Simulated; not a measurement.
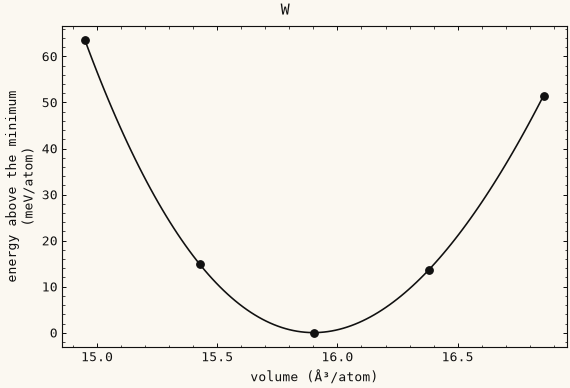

Plotted: energy above the minimum against volume for W, space group Im-3m (No. 229).

Structure:
```cif
data_structure
_symmetry_space_group_name_H-M 'P 1'
_symmetry_Int_Tables_number 1
_cell_length_a 2.7440
_cell_length_b 2.7440
_cell_length_c 2.7440
_cell_angle_alpha 109.471
_cell_angle_beta 109.471
_cell_angle_gamma 109.471
_cell_volume 15.90
loop_
_atom_site_label
_atom_site_type_symbol
_atom_site_fract_x
_atom_site_fract_y
_atom_site_fract_z
_atom_site_occupancy
W1 W 0.00000 0.00000 0.00000 1
```

Method: third-order Birch-Murnaghan fit to density functional energies at scaled volumes of the given relaxed cell, shape and atoms relaxed at each volume (as far as symmetry leaves them free); energies count from the fitted minimum; plane waves with PAW datasets, Γ-centred k mesh. Level: r2SCAN, no spin polarisation.

```csv
setting,value
wave cutoff,500 eV
k mesh,18×18×18
occupations,Gaussian
smearing width,0.1 eV
```

From this curve and the settings, what does the calculation give for the pressure at the same points?

The pressure falls from 22.63 GPa at volume 14.950 Å³/atom to −16.33 GPa at 16.858 Å³/atom, and changes sign near 15.90 Å³/atom.

| volume (Å³/atom) | pressure (GPa) |
| --- | --- |
| 14.950 | 22.63 |
| 15.427 | 10.39 |
| 15.904 | −0.02 |
| 16.381 | −8.83 |
| 16.858 | −16.33 |

Wall times, where recorded: r2SCAN single point (4 runs), 3.9 to 5.8 s each; r2SCAN cell relaxation, 20 s. They ran on one thread of Arm Neoverse V2. Launch command: `dft run input.yaml --threads 1 --pin off --max-ram 2560MiB --backend cpu --events-out ev --progress --plain --runs-dir out`. The times give a sense of scale, and aren't a controlled comparison. The hosts were shared with other jobs. The program was a development build.
